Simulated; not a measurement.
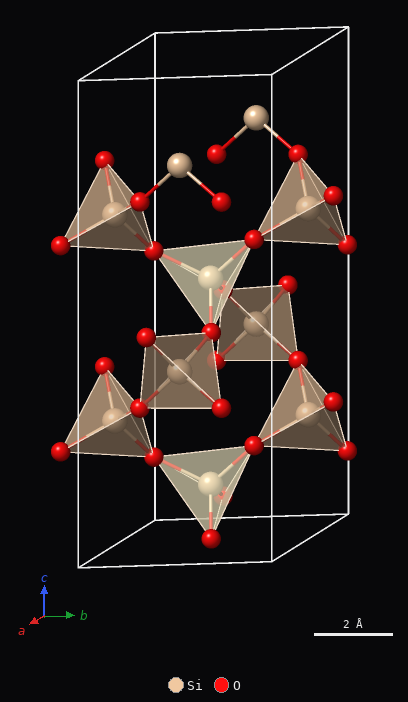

**Figure 1.** The structure (polyhedral view of the cell of the calculation, set on other vectors, seen slightly off an axis; polyhedra are completed across the faces of the cell). An atom can appear more than once, as a periodic image.

Run report: SiO$_{2}$, single-point calculation

System: SiO$_{2}$ (18 atoms in the cell).
Method: DFT, PBE, plane waves, PAW.

The structure derives from an entry of the Crystallography Open Database.

**The input**
```yaml
crystal:
  lattice:
    - [-5.020140861, 0.0, 0.0]
    - [-2.5100704305, -4.3475695162, 0.0]
    - [0.0, 0.0, 13.0179216942]
  atoms:
    - { symbol: Si, position: [0.5234851615, 0.0, 0.6782492159] }
    - { symbol: Si, position: [0.5234851615, 0.0, 0.2550663933] }
    - { symbol: Si, position: [0.4765148385, 0.5234851615, 0.8193101568] }
    - { symbol: Si, position: [0.4765148385, 0.5234851615, 0.3961273342] }
    - { symbol: Si, position: [1.0, 0.4765148385, 0.1140054524] }
    - { symbol: Si, position: [1.0, 0.4765148385, 0.537188275] }
    - { symbol: O, position: [0.8413145012, 0.7442238881, 0.6241269816] }
    - { symbol: O, position: [0.8413145012, 0.7442238881, 0.200944159] }
    - { symbol: O, position: [0.4144616106, 0.8413145012, 0.7651879225] }
    - { symbol: O, position: [0.4144616106, 0.8413145012, 0.3420050998] }
    - { symbol: O, position: [0.7442238881, 0.4144616106, 0.0598832181] }
    - { symbol: O, position: [0.7442238881, 0.4144616106, 0.4830660407] }
    - { symbol: O, position: [0.1586854988, 0.5855383894, 0.0270667459] }
    - { symbol: O, position: [0.1586854988, 0.5855383894, 0.4502495685] }
    - { symbol: O, position: [0.5855383894, 0.2557761119, 0.7323714502] }
    - { symbol: O, position: [0.5855383894, 0.2557761119, 0.3091886276] }
    - { symbol: O, position: [0.2557761119, 0.1586854988, 0.5913105093] }
    - { symbol: O, position: [0.2557761119, 0.1586854988, 0.1681276867] }
basis:
  ecutwfc: "400 K"
kpoints:
  mp_grid: { grid: [5, 5, 2] }
hamiltonian:
  xc: pbe
scf:
  occupations: { method: gaussian, width: 0.05 }
  max_iter: 80
output:
  forces: true
  eigenvalues: true
  stress: true
```

Machine: 2 threads of Intel Xeon (Granite Rapids), 192 GiB of memory available, shared host.

Launch command:
```bash
dft run input.yaml --threads 2 --pin off --max-ram 5120MiB --backend cpu --events-out ev --progress --plain --runs-dir out
```

**The program's output**
```
Error: inconsistent input (basis.ecutwfc, kpoints): the smallest per-k basis holds n_pw = 0 plane waves (k-point 1, counted from 0 among those solved) but the deck needs at least 49 band(s) per channel, and no run solves more bands than the smallest per-k basis has plane waves; raise basis.ecutwfc until the smallest per-k basis, which caps the automatic band count, holds at least 49 plane waves
```

**What the run reported**

- outcome: refused by the program
- space group (tolerance 0.01 Å): P1 (1)

**What went wrong**

A setting was made wrong on purpose: a cutoff in the wrong unit (`basis.ecutwfc`). The program refused the input: “inconsistent input (basis.ecutwfc, kpoints): the smallest per-k basis holds n_pw = 0 plane waves (k-point 1, counted from 0 among those solved) but the deck needs at least 49 band(s) per channel, and no run solves more bands than the smallest per-k basis has plane waves …”

Cost: the run behind this (18 atoms in its input) lasted 0.04 s of wall time on 2 threads of Intel Xeon 6975P-C (Granite Rapids). The machine was shared with other jobs. The program was a development build.
